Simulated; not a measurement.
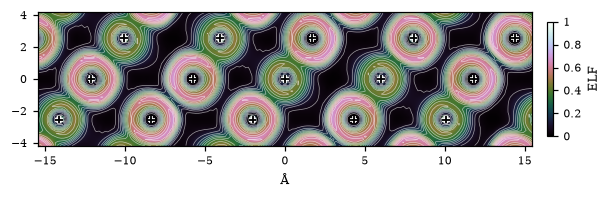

The ELF on a plane through atoms (crosses mark nuclei in the plane).

All numbers below come from DFT PBE, spin-orbit coupling, plane waves, PAW.

Candidates:
A. Bi2Te3, a = 4.41 Å, b = 4.41 Å, c = 30.22 Å, α = 90.00°, β = 90.00°, γ = 120.00°. Space group R-3m; started from the Bi2Te3 prototype; computed pressure about 2 GPa in this cell.
B. InSe, a = 11.88 Å, b = 4.14 Å, c = 4.53 Å, α = 90.00°, β = 110.81°, γ = 90.00°. Space group C2/m; started from the InSe prototype.
C. Hf3N2, a = 3.20 Å, b = 3.20 Å, c = 23.22 Å, α = 90.00°, β = 90.00°, γ = 120.00°. Space group R-3m; a structure from a database of computed crystals, not necessarily the ambient phase; started from the Hf3N2 prototype, which need not be the ambient phase; computed pressure about 4 GPa in this cell.

> Which system is this?

Candidate A: Bi2Te3 on the (110) plane of the conventional cell, which holds Bi and Te. Bi–Te (3.07 Å): the ELF peaks at about 0.65 in the valence shell of Te, 1.3 Å from its nucleus, and drops to about 0.35 between the two atoms. Bi–Te (3.25 Å): the ELF peaks at about 0.65 in the valence shell of Te, 1.3 Å from its nucleus, and drops to about 0.30 between the two atoms.

Time and hardware: 3 timed runs behind this (PBE single point with spin-orbit coupling; inputs of 4 to 5 atoms) took 95 s to 2.1 min of wall time each, on 8 threads of Arm Neoverse V2 or Intel Xeon Platinum 8488C (Sapphire Rapids). The hosts were shared, and the program was a development build.
